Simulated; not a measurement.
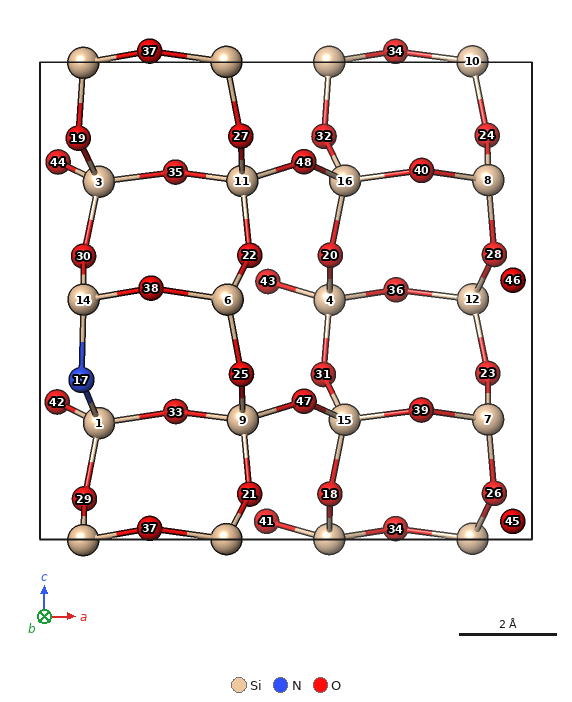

Fig. 1: The input geometry (ball-and-stick view of the cell of the calculation, along the b axis; atoms are numbered from 1 in the order of the input). An atom can appear more than once, as a periodic image. Near neighbours in the periodic cell (some may lie outside the picture): Si has 1 N at 1.71 Å and 3 O at 1.62 to 1.64 Å; Si has 4 O at 1.62 to 1.64 Å; N has 2 Si at 1.71 Å; O has 2 Si at 1.62 to 1.64 Å.

## Run report: Si$_{16}$NO$_{31}$, single-point calculation (part 1 of 2)

- system: Si$_{16}$NO$_{31}$ (defect cell, 48 atoms in the cell)
- method: DFT PBE, scalar-relativistic, plane waves, PAW, spin-polarised

The structure derives from an entry of the Crystallography Open Database. Figures and captions count atoms from 1; the log counts them from 0 in places.

## Input file
```yaml
crystal:
  lattice:
    - [10.217, 0.0, 0.0]
    - [0.0, 7.9579, 0.0]
    - [0.0, 0.0, 9.913]
  atoms:
    - { symbol: Si, position: [0.1198916356, 0.3932041266, 0.2439846023] }
    - { symbol: Si, position: [0.5879852649, 0.8270311612, 0.001047642] }
    - { symbol: Si, position: [0.1196095438, 0.3929656636, 0.7497003562] }
    - { symbol: Si, position: [0.5885677034, 0.825413316, 0.5019774345] }
    - { symbol: Si, position: [0.3788960226, 0.1068304168, 0.0008484257] }
    - { symbol: Si, position: [0.3813699473, 0.1076908626, 0.5026647369] }
    - { symbol: Si, position: [0.9107656356, 0.6747190402, 0.2515665095] }
    - { symbol: Si, position: [0.9111659155, 0.6733338734, 0.753141623] }
    - { symbol: Si, position: [0.4122723302, 0.3249258602, 0.2505141615] }
    - { symbol: Si, position: [0.8791271345, 0.8964918093, 0.0018478258] }
    - { symbol: Si, position: [0.4112577445, 0.3271109957, 0.7513197612] }
    - { symbol: Si, position: [0.8797842788, 0.8924299608, 0.5033210709] }
    - { symbol: Si, position: [0.087873031, 0.1771152683, -0.0012586794] }
    - { symbol: Si, position: [0.0885796276, 0.1716327607, 0.5026362969] }
    - { symbol: Si, position: [0.6194275414, 0.6075557342, 0.2510688349] }
    - { symbol: Si, position: [0.6201133264, 0.6068030474, 0.7519435816] }
    - { symbol: "N", position: [0.084259963, 0.2156271066, 0.3343236648], spin: 0.51 }
    - { symbol: O, position: [0.5893417001, 0.6594519783, 0.0954387518] }
    - { symbol: O, position: [0.0776613935, 0.2314330851, 0.8409120648] }
    - { symbol: O, position: [0.5901633629, 0.6574038744, 0.5958594016] }
    - { symbol: O, position: [0.4262027658, 0.2631075633, 0.0951760323] }
    - { symbol: O, position: [0.4264285259, 0.266222284, 0.595529421] }
    - { symbol: O, position: [0.9103268213, 0.8401684572, 0.348004049] }
    - { symbol: O, position: [0.9090782101, 0.841459647, 0.8467898971] }
    - { symbol: O, position: [0.4095141781, 0.1589037165, 0.3464615629] }
    - { symbol: O, position: [0.9236181306, 0.7395186654, 0.0968413113] }
    - { symbol: O, position: [0.4082364177, 0.1591223868, 0.8451154993] }
    - { symbol: O, position: [0.9236254152, 0.7343633286, 0.597213899] }
    - { symbol: O, position: [0.0902991362, 0.3518044049, 0.0853359236] }
    - { symbol: O, position: [0.0885028089, 0.3426565761, 0.5938692993] }
    - { symbol: O, position: [0.5760093112, 0.7652884912, 0.3457934316] }
    - { symbol: O, position: [0.5773042189, 0.7663259869, 0.8449237517] }
    - { symbol: O, position: [0.2758872645, 0.4317744928, 0.2682239879], spin: 0.04 }
    - { symbol: O, position: [0.722968971, 0.9349592121, 0.0229567654] }
    - { symbol: O, position: [0.2754402247, 0.4339206022, 0.7699351549] }
    - { symbol: O, position: [0.7239400366, 0.9323407997, 0.5232707302] }
    - { symbol: O, position: [0.2229380989, 0.070141183, 0.0233713144] }
    - { symbol: O, position: [0.2257123287, 0.0680263805, 0.5267528259], spin: 0.04 }
    - { symbol: O, position: [0.775175059, 0.5677391882, 0.2714321798] }
    - { symbol: O, position: [0.7756678346, 0.5660898765, 0.7733773658] }
    - { symbol: O, position: [0.4607152183, -0.0610246976, 0.0382936688] }
    - { symbol: O, position: [0.0348771064, 0.5562340237, 0.2882313446], spin: 0.01 }
    - { symbol: O, position: [0.4632628902, -0.0597862938, 0.5406468888] }
    - { symbol: O, position: [0.0367354522, 0.558652982, 0.7910856858] }
    - { symbol: O, position: [-0.0389278527, 0.0648449958, 0.0379362614] }
    - { symbol: O, position: [-0.0385213951, 0.0600111277, 0.5433844806], spin: 0.02 }
    - { symbol: O, position: [0.5367332446, 0.4407585616, 0.2897873323] }
    - { symbol: O, position: [0.5363985611, 0.4413276778, 0.7916997653] }
magnetization:
  spin_polarized: true
basis:
  ecutwfc: 420
  fft_grid_basis: typed
kpoints:
  mp_grid: { grid: [1, 2, 1] }
hamiltonian:
  xc: pbe
  pseudopotentials: { kind: paw }
scf:
  occupations: { method: gaussian, width: 0.05 }
  n_extra_bands: 18
output:
  forces: true
  stress: false
  eigenvalues: true
  bader: false
  write_density: false
  volumetric_format: npy
  populations: true
  band_densities:
    - { e_range: [-1.11, -0.5] }
    - { e_range: [0.5, 1.11] }
    - { e_range: [0.48, 0.54] }
    - { e_range: [-0.54, -0.48] }
    - { e_range: [-0.89, -0.83] }
  dos:
    e_range: [-30, 8]
    de: 0.02
    method: { smearing: { sigma: 0.03, scheme: gaussian } }
    projected: { site_lists: { "N": ["N"], O: [O], Si: [Si] } }
checkpoint:
  read: start.run
  write: ck
  compress: false
  write_wavefunctions: false
  write_every: 100000
```

Run as:
```bash
dft run input.yaml --threads 4 --pin off --max-ram 10240MiB --backend cpu --events-out ev --progress --plain --runs-dir out
```

## Log
```
Warning: the band count 146 (scf.n_extra_bands) hosts the net moment |M| = 0.6200 μB (N_el = 255) but caps the reachable moment at 2·n_bands − N_el = 37.0000 μB, below the 176 bands that the automatic rule leaves for it — a moment growing past the seed, or the majority channel's smearing tail, pins there with fewer empty majority states than that count leaves; raise or omit scf.n_extra_bands unless the cap is intended
Warning: checkpoint.read: spin seed differs: saved 205d614de5a2…, current ad1eaafe58a8…; the loaded state replaces the seed-built initial guess (but the starting_ns of a DFT+U solve that opens without the state's occupation matrices), so the run may converge into the producing seed's basin, or, where the symmetry group that follows from this deck's starting moments and starting_ns does not hold the saved magnetisation, lose that magnetisation at its first build. Where atoms have moved since the state was saved, this difference can also decide whether moments are moved with them. A self-consistent run of this deck without the state starts from its starting moments and, under a DFT+U term, its starting_ns
scf.n_extra_bands = 18 over 128 filled bands (N_el = 255.0): the run solves 146 bands
Engine: dft, aarch64-unknown-linux-gnu
Pseudopotentials: kind: paw
Pseudopotential: Si, paw, valence charge 4, recommended cutoff 420 eV (normal), Si.paw
Pseudopotential: N, paw, valence charge 5, recommended cutoff 420 eV (normal), N.paw
Pseudopotential: O, paw, valence charge 6, recommended cutoff 420 eV (normal), O.paw
Functional definition: PBE
  parameter kappa = 0.804
  parameter beta = 0.06672455060314922
  exchange = pbe_x(kappa = kappa, mu = beta*pi^2/3)
  correlation = pbe_c(beta = beta)
Crystal: 48 atoms, lattice volume = 805.985 Å³
Basis set: ecut = 420 eV, 15793 PW (Γ), exchange–correlation on 144×108×144 points (8 copies of the dense FFT grid, shifted against one another)
Bands: 146, of which v1, the nominal top of the filled ones, is band 128 counted from 1 (127 counted from 0)
Symmetry: 1 space group operations
Space group: P1 (ITA 1), of the structure as read, at distance tolerance 9.3e-5 Å
Magnetic group: BNS 1.1 (UNI 1), of the structure as read, at distance tolerance 9.3e-5 Å
k-points: 2
Non-local potential: Si, projectors of the file, l = 0: 2, l = 1: 2, l = 2: 2
Non-local potential: N, projectors of the file, l = 0: 2, l = 1: 2, l = 2: 1
Non-local potential: O, projectors of the file, l = 0: 2, l = 1: 2, l = 2: 1
PAW form: soft (Blöchl's): semilocal exchange-correlation on the pseudo side does not see the compensation charge
PAW one-centre angular grid: Si, 110 points (default); XC on 64 Gauss nodes
PAW one-centre angular grid: N, 110 points (default); XC on 64 Gauss nodes
PAW one-centre angular grid: O, 110 points (default); XC on 64 Gauss nodes
Initial density: read from a saved state, or passed on in memory by an earlier SCF of this step, an earlier step, the calling program or the single point that the run made first
Stability of the state it starts from, as read at its close in the collinear treatment: not read negative (Ritz values of 1 − χ₀K, real part plus size of imaginary part, from 0.81 to 0.82, by its mixing steps under no symmetry); its run was given moments
Starting moments: Σ|m| = 0.62 μB on 5 of 48 sites; this step starts from the density that it was given
Initial wavefunctions: pseudopotential atomic-orbital guess
Functional: x = pbe(κ = 0.804, μ = 0.2195149727645171), c = pbe(β = 0.06672455060314922)
iter 1 solved again at ethr=3.38e-7 eV; its pass at ethr=3.10e-3 eV (dr2=8.61e-4 eV) is discarded
SCF iter   1: F=—  HF=-28198.581909 eV  |F-HF|=—  |Δ(HF+E_count)|=         —  Δρ=9.64e-7 (↑7.22e-7 ↓9.64e-7)  dr2=1.41e-8  dr2_m=1.10e-9  M=1.000 μB ∫|m|=1.077 μB  β_m=0.30  ethr=3.38e-7  ⟨swp⟩=9.8  Hψ=5584  notcnv=0  defer=2
eigensolver tolerance schedule: the retry pair's looser diagonalisation over-reported the residual by 60914.08 of it (diagonalisation noise at an unbounded share of the residual, at the tolerance the schedule requests for it); recorded, not acted on — ethr = c·dr2/N_el stays at c = 1.0e-1
preconditioner: auto → Resta (q_TF=auto, 2.252 Å⁻¹)  ε∞=2.9  [insulator: Δε(μ)=1.017 eV  Ē_g=14.965 eV  σ=0.050 eV  W_gap=1.00  n_scr=156 (ndim 8)  ℏωp=20.9 eV  f_vac=0.309  D(μ)=0.00/eV (n_scr^D=0)  ε∞_Penn≈2.9]
spin=Collinear: Resta preconditioning applied to the charge; magnetization (m = ρ↑ − ρ↓) channel mixes plain (no charge-response kernel on spin).
SCF iter   2: F=—  HF=-28198.582630 eV  |F-HF|=—  |Δ(HF+E_count)|=   7.22e-4  Δρ=6.37e-7 (↑2.66e-7 ↓6.37e-7)  dr2=3.27e-9  dr2_m=8.53e-10  M=1.000 μB ∫|m|=1.077 μB  β_m=0.35  ethr=5.54e-12  ⟨swp⟩=14.5  Hψ=3053  notcnv=0
SCF iter   3: F=-28198.582630 eV  HF=-28198.582630 eV  |F-HF|=7.02e-10  |Δ(HF+E_count)|=  3.71e-10  Δρ=4.98e-7 (↑1.68e-7 ↓4.98e-7)  dr2=1.54e-9  dr2_m=6.07e-10  M=1.000 μB ∫|m|=1.077 μB  ethr=1.28e-12  ⟨swp⟩=1.0  Hψ=1620  notcnv=0
SCF 1 converged in 3 iterations: F = -28198.582630 eV  dr2 = 1.54e-9
  greatest PAW one-centre occupation: 0.863 electrons in one spin orbital (limit 2), on the O atom at site 28 (counted from 0), in its partial waves of l = 0
SCF converged after 3 iterations
Magnetization: 1.0000 μB (128.0000 up, 127.0000 down)
Absolute magnetization: 1.0784 μB (∫|ρ↑−ρ↓|, with the PAW one-centre terms)
Spin contamination: 0.0028 ħ² per cell (⟨S²⟩ above its minimum at these occupations)
Per-site moments (μB) at R_I (Å): [(-0.0014589770627221115, 0.6689656071746674), (-6.524041484980188e-7, 0.667784729953642), (-8.742451499694061e-5, 0.6681676310955942), (1.2092375865809546e-5, 0.6677615583761917), (-2.513958228500195e-6, 0.6678023610868539), (7.425204500838385e-5, 0.6674472780313431), (7.324062428744904e-6, 0.6688468630231963), (2.3412533596780548e-6, 0.6677277636664246), (2.694782204215124e-5, 0.667468341506746), (-4.34748666718748e-6, 0.6681782449401586), (-3.6571626160661764e-6, 0.6678296522225651), (1.3306200928241148e-5, 0.6693282455099283), (1.829461658236943e-5, 0.6686539930020934), (-0.0016540254460821907, 0.6700470764042581), (4.786513960772593e-6, 0.6680745455833343), (3.233649412419463e-8, 0.6678089703708661), (0.5067999604661559, 0.7034734380871959), (-5.135564154911082e-6, 0.6708872213029392), (-5.141210384492784e-5, 0.6709414489668554), (9.59106649707793e-6, 0.6714765975812258), (0.00010128908038226202, 0.6694019405495785), (0.0001718753144767618, 0.6707186418796817), (0.00028106369494610486, 0.670345984097359), (6.491698893663686e-5, 0.6712577141078478), (-0.00030766832051752396, 0.6710516695226834), (0.00038673606101224576, 0.6696835927536722), (0.00015580539882147494, 0.6710309440791736), (0.0009933749234366553, 0.6703982748955585), (0.004694152229321162, 0.6740339937759952), (0.003335967274076371, 0.6711914374380503), (5.653811041409686e-6, 0.6705477159471755), (5.365531125771501e-6, 0.6702992051850758), (0.04265560060714298, 0.6768231763659152), (2.861941010889898e-5, 0.6756712328511287), (0.00020852580592247102, 0.6754564795679073), (0.00017213669430451157, 0.6746963236026975), (0.0006293974123932631, 0.6745465170118451), (0.03917007246681084, 0.6760315324953926), (-5.981381923610237e-5, 0.6744461782060219), (4.5379066421692555e-5, 0.6747863322692136), (3.0057764746399467e-5, 0.667784729953642), (0.014594107769213379, 0.6688468630231963), (0.0005237276523773604, 0.6674472780313431), (5.5047695000601805e-5, 0.6677277636664246), (0.000285886599653885, 0.6681782449401586), (0.018898087232378413, 0.6693282455099283), (0.0009148785396689028, 0.667468341506746), (3.0759962557565834e-5, 0.6678089703708661)]
Free energy (F): -28198.582630 eV
Harris-Foulkes:  -28198.582630 eV  (|F-HF|=7.02e-10)
Internal energy: -28198.582630 eV  (E = F + TS)
E sigma→0 (E₀):  -28198.582630 eV
Fermi energy:    1.216580 eV
--- Per-component energies (eV) ---
  E_band       = -1729.214963
  E_kinetic    = 6374.790792
  E_local      = -21973.124025  (includes V_loc(G=0)·N_el)
  E_nonlocal   = 1917.819995
  E_hartree    = 8462.221727
  E_xc         = -3250.284396
  E_vxc        = -3769.868529  (∫ρ·V_xc dr)
  E_paw        = -13264.127517  (= ΣΔE_a)
  E_vpaw       = -1203.354293  (= ΣTr[D̂ρ^β])
  E_aug_tail   = 0.080174  (compensation charges beyond the density's cutoff)
  E_ewald      = -6465.959380
  E_smearing   = -0.000000  (= −TS)
  E_closure    = -0.000000  (closes the sum)
  Σ components = -28198.582630   (vs F -28198.582630, Δ=0.00e0)
```

The run behind this (48 atoms in its input, 3 SCF iterations) took 18 s of wall time on 4 threads of Arm Neoverse V1, with a peak memory of 2.2 GiB. The machine was shared, so the time is rough. The program was a development build.
